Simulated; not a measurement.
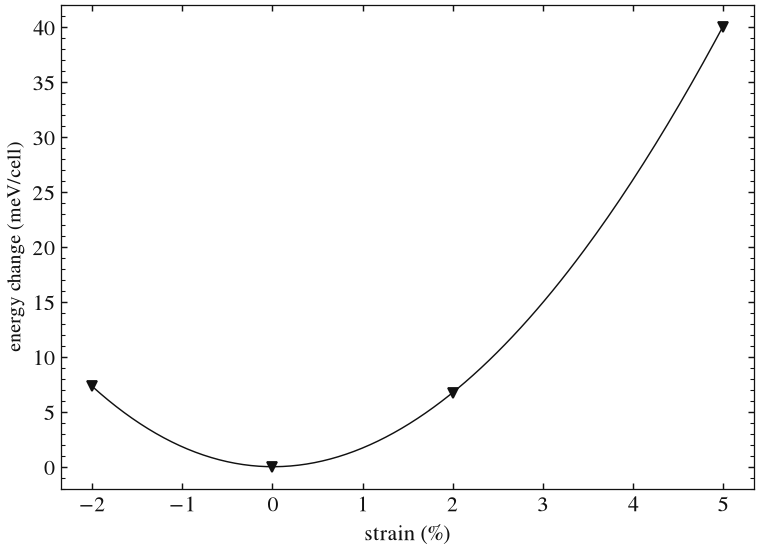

The picture above shows the energy change against strain for NiCl₂ (a slab or sheet, periodic in two directions).

Starting cell:
```yaml
crystal:
  lattice:
    - [3.45400, 0.00000, 0.00000]
    - [-1.72700, 2.99120, 0.00000]
    - [0.00000, 0.00000, 31.24100]
  atoms:
    - { symbol: Cl, position: [0.00000, 0.00000, 0.45789] }
    - { symbol: Ni, position: [0.66667, 0.33333, 0.50000] }
    - { symbol: Cl, position: [0.33333, 0.66667, 0.54211] }
```

Calculation: a free-standing sheet under strain in its plane, atoms relaxed at each strain, energy counts from the given unstrained cell, the sheet is isolated along c, plane waves with PAW datasets, Γ-centred k mesh. Level: PBE with D3(BJ), collinear spin.

wave cutoff 420 eV; k mesh 9×9×1; occupations Gaussian; smearing width 0.02 eV; boundary isolated; strain kind along x.

**Is the given structure stable along this path?**

Yes: the energy rises on both sides of the starting structure, which is therefore a minimum along this path.

Caveats: another magnetic order may lie lower; odd k mesh can miss points on the zone edge; xc potential rough in thin density.

Wall times with 3 atoms in the input: PBE+D3(BJ) cell relaxation, 2.5 min; PBE+D3(BJ) relaxation (3 runs), 2.3 to 2.8 min each. They ran on 2 threads (processor not recorded). The times give a sense of scale, and aren't a controlled comparison. The program was a development build.
